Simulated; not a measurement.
System: zincblende BN, space group F-43m, 2 atoms in the primitive cell. The cell is scaled uniformly. Computed with an electronic-structure code: PBEsol, all-electron LAPW, no spin polarisation, no spin-orbit coupling, 13×13×13 k mesh.

At a = 3.626 Å the lowest conduction levels at the points plotted lie 8.72 eV (Γ) and 4.35 eV (the mesh minimum) above the valence top at Γ.

How does each level move from a = 3.552 Å to a = 3.697 Å?

Γ falls by 0.56 eV and the mesh minimum falls by 0.14 eV. Straight lines against ln V have slopes of −4.7 eV at Γ and −1.2 eV at the mesh minimum.

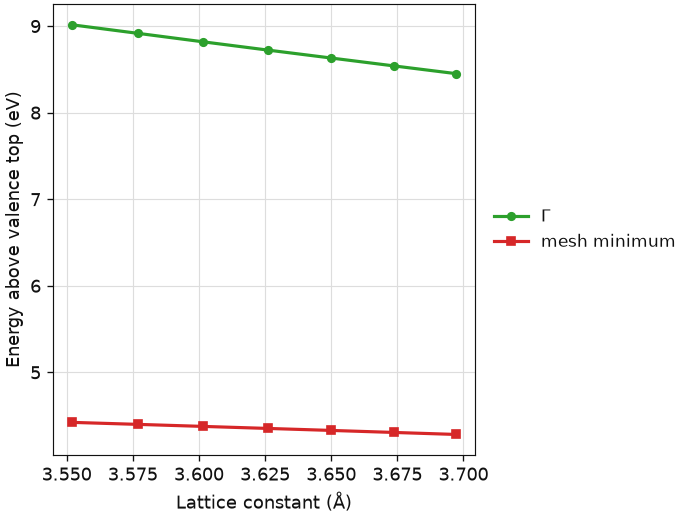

Lowest conduction level at Γ, counted from the valence-band top at Γ, and the lowest one over the whole k mesh (the mesh minimum, which lies off that point).

| cell | Γ (eV) | mesh minimum (eV) | pressure (GPa) |
| --- | --- | --- | --- |
| a = 3.552 Å | 9.01 | 4.42 | 18.9 |
| a = 3.577 Å | 8.91 | 4.40 | 9.7 |
| a = 3.602 Å | 8.82 | 4.37 | 1.3 |
| a = 3.626 Å | 8.72 | 4.35 | −6.3 |
| a = 3.650 Å | 8.63 | 4.33 | −13.2 |
| a = 3.674 Å | 8.54 | 4.30 | −19.5 |
| a = 3.697 Å | 8.45 | 4.28 | −25.2 |

LDA, GGA and most meta-GGA functionals understate gaps. The usual form of BN is layered hexagonal. The lowest empty level at Γ is threefold here, not the s-like one.

Wall time of the runs with 2 atoms in the input: PBEsol band structure, 11 s on one thread of Arm Neoverse V1; PBEsol single point (6 runs), 17 to 19 s each on one thread of Intel Xeon at 2.5 GHz (Skylake/Cascade Lake). This isn't a like-for-like benchmark. The hosts were shared, so the times are rough. The program was a development build.
